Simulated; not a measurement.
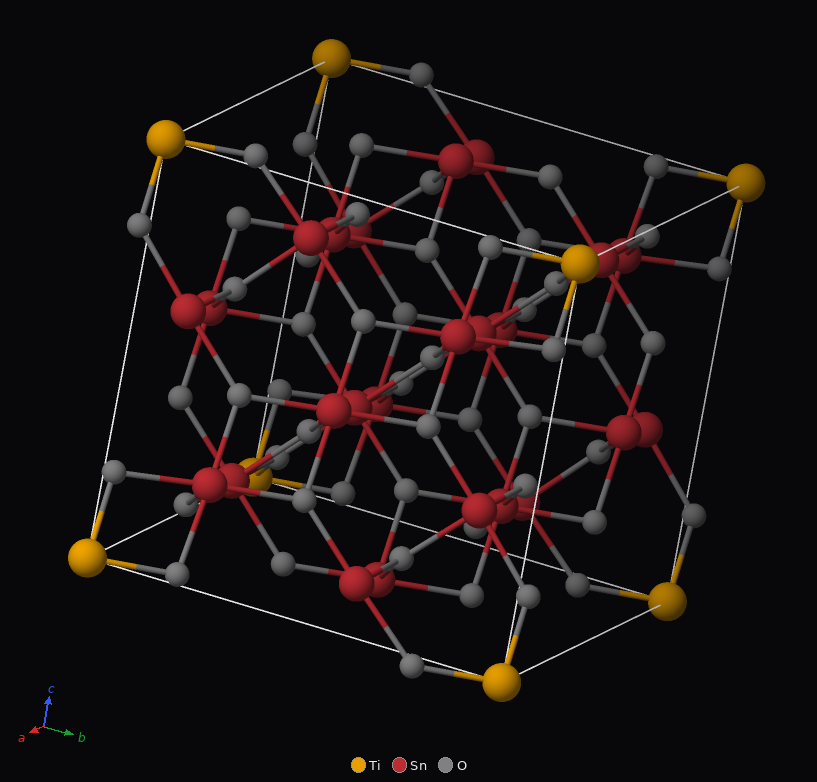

View slightly off an axis, drawn as a ball-and-stick model. The frame is the simulation cell; atoms at its boundary are shown with their periodic copies. Cell: a = 9.410 Å, b = 9.410 Å, c = 9.410 Å, α = 93.02°, β = 118.26°, γ = 118.29°.

Caption:

- The material is TiSn₁₅O₃₂.
- Content of the cell: 1 Ti, 15 Sn, 32 O (Z = 1).
- Each Ti atom is coordinated by six O in a distorted octahedral arrangement at about 2.0 Å. Around each Sn lie six O in a distorted octahedral arrangement at about 2.1 Å. Not all metal-metal contacts are counted.
- The bonds build a three-dimensional framework.

The structure was taken from a structure listed in the Materials Project, repeated into a supercell with a point defect put in. The atoms were relaxed in a fixed cell with DFT PBE, scalar-relativistic, plane waves, PAW.

Timing: the PBE relaxation behind this (48 atoms in its input) took 3.9 min of wall time on 4 threads (processor not recorded). Command: `dft run input.yaml --threads 4 --pin off --max-ram 6144MiB --backend cpu --events-out ev --progress --plain --runs-dir out`. The program was a development build.
